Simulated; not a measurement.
```
Ta N
1.0
     3.15199    0.00000    0.00000
    -1.57600    2.72970    0.00000
     0.00000    0.00000    6.10432
Ta N
2 2
Direct
  0.33333 0.66667 0.02802
  0.66667 0.33333 0.52802
  0.33333 0.66667 0.35198
  0.66667 0.33333 0.85198
```

Space group P6₃mc.

The calculation used an electronic-structure code, DFT PBE, scalar-relativistic, plane waves, PAW.

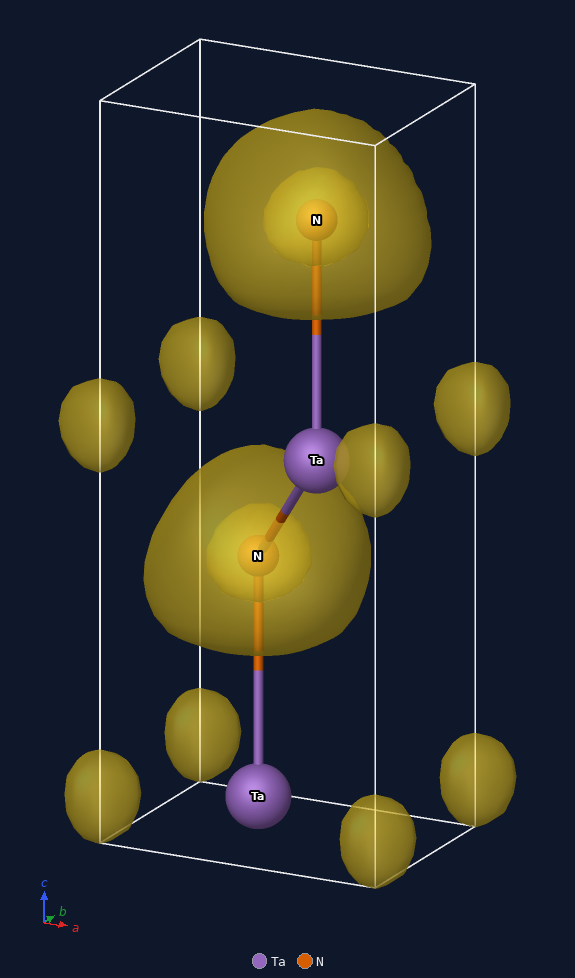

TaN. Isosurface of the ELF at 0.65 (yellow), seen slightly off an axis. Only the valence region is drawn (cores and ρ < 0.01 e/Å³ removed). Sticks mark near contacts.

> Where are the electrons localised?

The ELF exceeds this value in two regions wrapped around N (the valence shell of each) and two pockets between the atoms, centred on no nucleus (multi-centre or interstitial), counted in one cell of 4 atoms. Regions shared between cells count once.

Values along some short contacts:
Ta–N (1.98 Å): the ELF peaks at about 0.85 in the valence shell of N, 0.6 Å from its nucleus, and drops to about 0.30 between the two atoms. Ta–N (2.11 Å): the ELF peaks at about 0.80 in the valence shell of N, 0.6 Å from its nucleus, and drops to about 0.25 between the two atoms (no localised pair shows between them).

> Does the calculation give a band gap?

It has no gap at the Fermi level in this calculation; for some compounds with open d or f shells that is a failure of the functional, or of the magnetic order tried, and not a property.

Time and hardware: a run of the PBE cell relaxation behind this (4 atoms in its input) needed 35 s (wall time) on 4 threads of Arm Neoverse V1, with a peak memory of 0.56 GiB. Command: `dft run input.yaml --threads 4 --pin off --max-ram 12288MiB --backend cpu --events-out ev --progress --plain --runs-dir out`. The host was shared with other jobs. The program was a development build.
